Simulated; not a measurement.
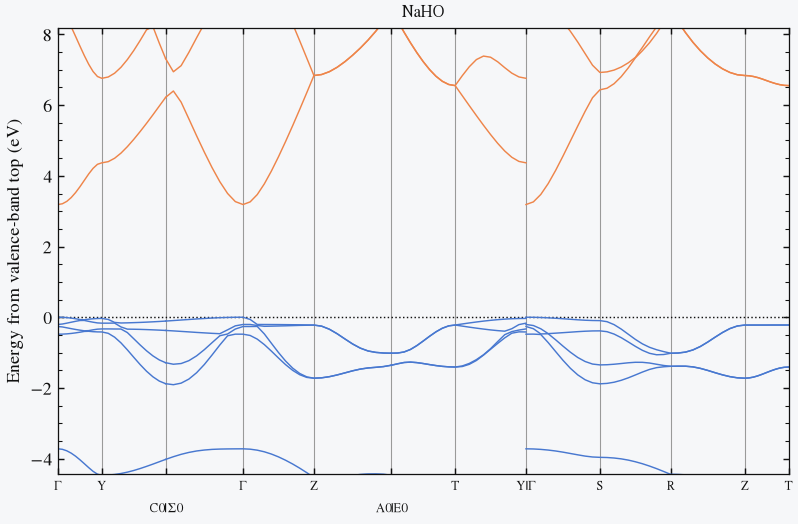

Band structure. Energies are counted from the top of the valence band.

System: NaHO, space group Cmcm, 6 atoms in the primitive cell, relaxed with r2SCAN+rVV10.

Space group Cmcm (No. 63). a = 3.367 Å, b = 10.852 Å, c = 3.356 Å, α = 90.00°, β = 90.00°, γ = 90.00°
```tsv
atom	site	symmetry	x	y	z
Na	4c	m2m	0.5000	0.1597	0.7500
H	4c	m2m	0.5000	0.4583	0.7500
O	4c	m2m	0.0000	0.1304	0.2500
```

Method: PBE, built-in PAW set, no spin polarisation, no spin-orbit coupling, 8×8×8 k mesh, 420 eV cutoff, Fermi-Dirac smearing of 0.02 eV.

What does the band structure say about the gap?

The bands leave a gap. The gap along this path is 3.19 eV and direct: both edges lie at Γ. At Y the top valence band lies only 0.03 eV lower.

What are the direct gaps at Y, Z and Γ?

The direct gaps are 4.40 eV at Y, 7.06 eV at Z and 3.19 eV at Γ.

How many bands meet at the valence-band top?

The top valence level at Γ is a single band, not degenerate (spin aside).

LDA, GGA and most meta-GGA functionals understate gaps. The cell is at 4 GPa in this functional. In reduced coordinates of the cell that was run, Y is (−0.5, 0.5, 0), Z is (0, 0, 0.5), T is (−0.5, 0.5, 0.5), S is (0, 0.5, 0) and R is (0, 0.5, 0.5).

The PBE band structure behind this (6 atoms in its input) took 3.1 s on 4 threads of AMD EPYC 7R43 (Zen 3), with a peak memory of 0.47 GiB. Command: `dft run input.yaml --threads 4 --pin off --max-ram 7372MiB --backend cpu --events-out ev --progress --plain --runs-dir out`. The host was shared, and the program was a development build.
